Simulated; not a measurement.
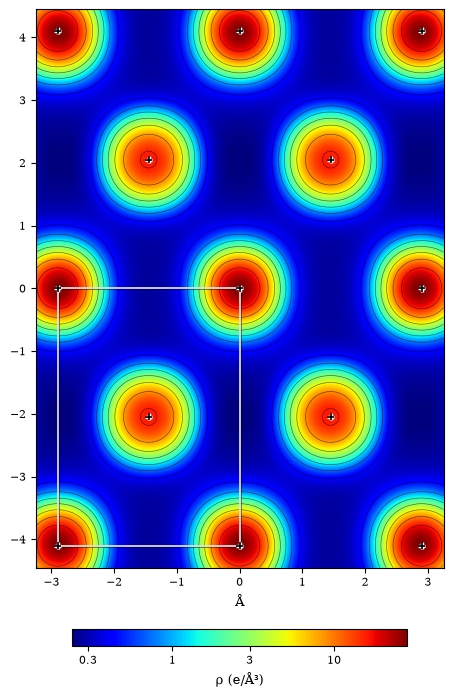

The valence electron density on a plane through atoms (crosses mark nuclei in the plane).

Theory: DFT r2SCAN, scalar-relativistic, plane waves, PAW.

Candidates:
A. MnV, a = 2.90 Å, b = 2.90 Å, c = 2.90 Å, α = 90.00°, β = 90.00°, γ = 90.00°. Space group Pm-3m; computed pressure about 8 GPa in this cell; spin-polarised.
B. Hf2Ni, a = 6.37 Å, b = 6.37 Å, c = 5.23 Å, α = 90.00°, β = 90.00°, γ = 90.00°. Space group I4/mcm; computed without spin polarisation.

Question: Which candidate gave the map?

Answer: Candidate A: MnV on the (11̄0) plane of the conventional cell, which holds Mn and V. Mn–V (2.51 Å): ρ at the midpoint is about 0.34 e/Å³.

Timing: of two timed runs behind this, the shorter needed 1.7 min of wall time and the longer 8.8 min, on one thread of Arm Neoverse V1 or Arm Neoverse V2. Shared hosts; development build.
